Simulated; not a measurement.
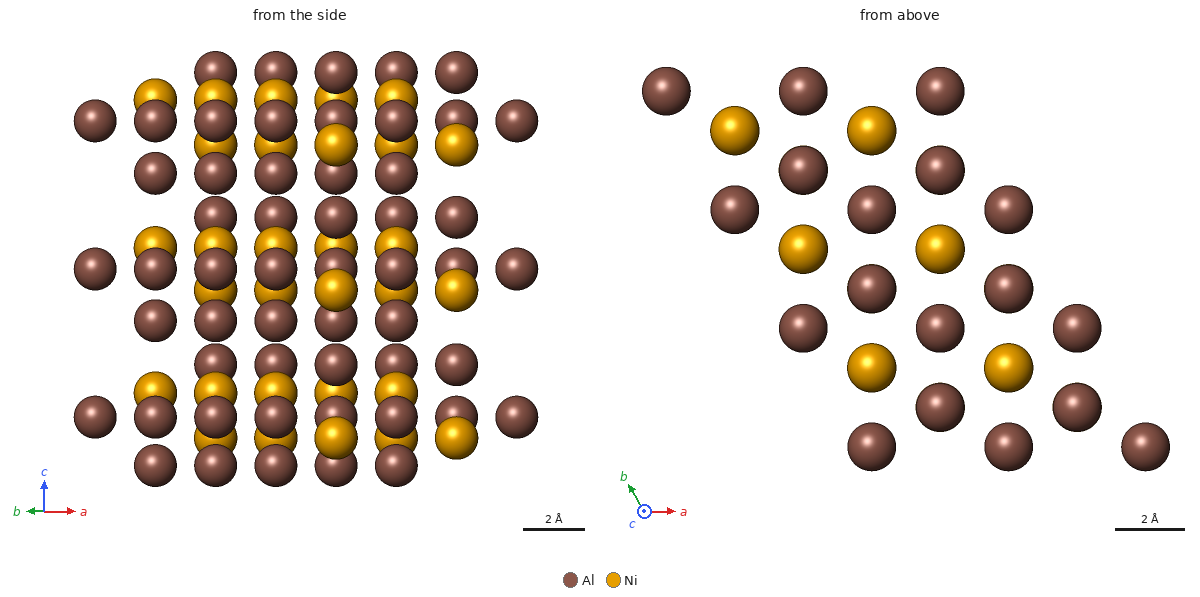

A spheres-only picture of a periodic slab, seen from the side and from above. The surface normal points up in side views; the vacuum is left out. 2×3 cells are drawn in the plane, with atoms at the edges repeated.

The cell holds 9 Al, 6 Ni. The slab was cut from bulk Al3Ni2 (P-3m1).

> Which atoms form the outer planes?

The top face ends in Al, the bottom face in Al. The two faces are alike.

> Give the thickness from the bottom atom to the top atom.

About 13 Å from the lowest to the highest atom.

> On which plane does the slab lie?

(0 0 1).

The calculation used DFT PBEsol, scalar-relativistic, plane waves, PAW, with plane waves up to 420 eV, k-grid 9×9×1, Gaussian smearing of 0.1 eV, no spin polarisation (a spin-restricted run, not always the ground state).

> What is the work function on either side?

4.36 eV on both faces.

It goes back to a structure based on an entry of the Materials Project, from which, or from its relaxed cell, a slab was cut. The atoms were relaxed in a fixed cell with DFT PBEsol, scalar-relativistic, plane waves, PAW.

Cost: the PBEsol relaxation behind this (15 atoms in its input) needed 3.4 min (wall time) on 2 threads of AMD EPYC (Zen 3), with a peak memory of 0.89 GiB. The command was `dft run input.yaml --threads 2 --pin off --max-ram 5120MiB --backend cpu --events-out ev --progress --plain --runs-dir out`. The host was shared, and the program was a development build.
